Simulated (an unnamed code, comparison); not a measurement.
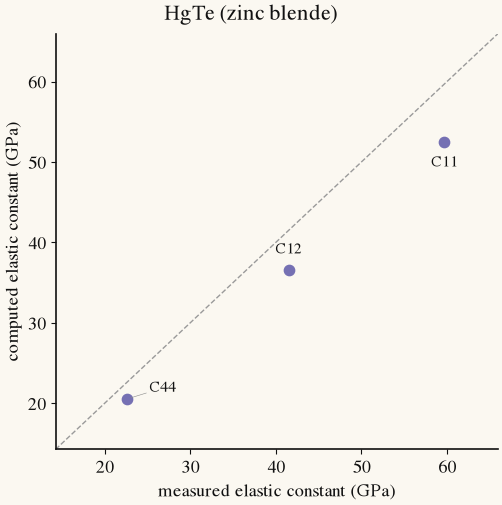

Comparison of calculated and measured values of the elastic constant for HgTe (zinc blende), space group F-43m (No. 216). The dashed line marks perfect agreement.

The measurement: bulk crystal.

Where a cell is printed it is the start; the values come from the cell relaxed at the level named.

The mean deviation, computed less measured, is −4.75 GPa and the mean absolute deviation 4.75 GPa; every computed value is too low. The largest miss is that of C11: 52.42 computed against 59.70 GPa measured. The values, computed (measured): C11 52.42 (59.70); C12 36.60 (41.50); C44 20.52 (22.60).

Method: density functional and related methods for the ideal system with static nuclei, beside a published experiment (unnamed code).

- method: PBEsol
- wave cutoff: 420 eV
- k mesh: 12x12x12

Starting cell:
```yaml
crystal:
  lattice:
    - [0.00000, 3.21450, 3.21450]
    - [3.21450, 0.00000, 3.21450]
    - [3.21450, 3.21450, 0.00000]
  atoms:
    - { symbol: Hg, position: [0.00000, 0.00000, 0.00000] }
    - { symbol: Te, position: [0.25000, 0.25000, 0.25000] }
```

Keep in mind: measured value quoted from an earlier experiment.

Notes kept with the whole set of runs made for this paper; some concern runs or levels that aren't shown here:
- values of PBE0 are left out as unreliable for this kind of system
- Gaps are listed without sign. In a narrow-gap compound of elements this heavy, spin-orbit coupling can close the PBE gap and reopen it inverted, so a small PBE+SOC gap may stand for inverted bands; no parity analysis was made, and no spin-orbit shift is carried over from PBE.
- Warning in the output of PBEsol expansion on 12×12×12: Warning: phonons: the dynamical matrix that this run interpolates holds no multipole term above the dipole-dipole one, and a site of this crystal is no centre of inversion, so its interpolated transverse optical and acoustic branches and sound speeds can stay off near Gamma, and the density of states and the thermodynamics with 
- Warning in the output of PBEsol expansion on 12×12×12: WARN: thermal expansion, phonons of cell 4: a fill by count may have filled part of one level: at k-index 0 the highest filled band, 8.237091 eV, and the lowest empty band, 8.237091 eV, stand 3.553e-15 eV apart, within the solve's uncertainty, 3.162e-6 eV. If they are one level, whatever splits it, however little, can move the r
- Warning in the output of PBEsol expansion on 12×12×12: WARN: thermal expansion, phonons of cell 4: eigensolver did not converge (k=0): 1 band(s) unlocked after 20 sweeps at ethr=1.96e-12 eV (storage-precision floor; scheduled 1.00e-12 eV) (lowest unlocked band 23, counted from 0; max residual 5.03e-6 eV among the unlocked bands, 5.03e-6 eV over every band)
- Warning in the output of PBEsol expansion on 12×12×12: WARN: thermal expansion: eigensolver_not_converged in the phonons of 4 cells: 4, 5, 6, 7
- Warning in the output of PBEsol expansion on 12×12×12: WARN: thermal expansion: phonon_interpolation_lacks_dipole_term in the phonons of 4 cells: 4, 5, 6, 7
- Warning in the output of PBEsol expansion on 12×12×12: WARN: thermal expansion: unresolved_pair_at_count in the phonons of 1 cell: 4
- Warning in the output of PBE, cutoff lowered to 240 eV gamma on 12×12×12, PBE, cutoff lowered to 240 eV elastic on 12×12×12: Warning: basis.ecutwfc = 240 eV is below the records' recommended 420 eV, and the density's cutoff is lower with it unless basis.ecutrho_ratio is high enough to keep the records' density cutoff: compare with a run at a higher cutoff
- The PBE, cutoff lowered to 240 eV energy-volume fit is poor and is not used.
- Levels not marked +SOC leave out spin-orbit coupling, which matters for the bands of elements this heavy.
- Cells, moduli and phonons were computed without spin-orbit coupling.
- The crystal is metallic or has a gap under 0.25 eV in these runs, so it is treated with smearing and without the long-range dipole term; phonons and elastic constants depend on mesh and smearing, which were not converged separately.
- The levels marked 'coarse k mesh' or 'cutoff lowered' are unconverged on purpose, to show what the saving costs.
- The program warns that the elastic constants are loosely converged in the runs of PBE, cutoff lowered to 240 eV.
- The runs used are flagged as follows: the number of filled bands differs between k points (HSE06 scf on 4×4×4); the phonon interpolation lacks the quadrupole term, which matters near the zone centre in piezoelectrics (PBEsol expansion on 12×12×12); the settings of the expansion run are coarse (PBEsol expansion on 12×12×12); the cutoff lies below the one recommended for the datasets (PBE, cutoff lowered to 240 eV gamma on 12×12×12, PBE, cutoff lowered to 240 eV elastic on 12×12×12); the strain steps of the elastic run disagree (PBE, cutoff lowered to 240 eV elastic on 12×12×12).
- The levels differ in their occupations: smearing of 0.15 eV for PBE, coarse k mesh, PBE, cutoff lowered to 240 eV, LDA, PBE, PBEsol, r2SCAN, PBEsol, quasi-harmonic; smearing of 0.02 eV for LDA, PBE, r2SCAN, HSE06, PBE+SOC.
- A check of the database entry that serves as start cell says: differs from other determinations; not checked by hand. It is no reference to that extent; relaxed levels don't depend on it.

Time and hardware: 21 of the runs behind this (unnamed code) needed 3.5 s to 13 min of wall time each (median 67 s), on 1 to 4 threads of various AMD EPYC, Arm Neoverse and Intel Xeon processors (where recorded). For example: PBEsol cell relaxation (2 atoms), 3.5 s on 4 threads; PBE phonon run (3 runs), 5.2 s to 1.8 min each on one thread; r2SCAN cell relaxation (2 atoms), 58 s on 2 threads; PBEsol phonon run, 85 s on one thread; LDA elastic-constant run (2 atoms), 4 min on 2 threads; r2SCAN elastic-constant run (2 atoms), 13 min on 2 threads. Launch command of the longest: `dft run input.yaml --threads 2 --pin off --max-ram 5120MiB --backend cpu --events-out ev --progress --plain --runs-dir out`. Each time covers all that its run computed. Some hosts were shared with other jobs. The unnamed code was a development build.
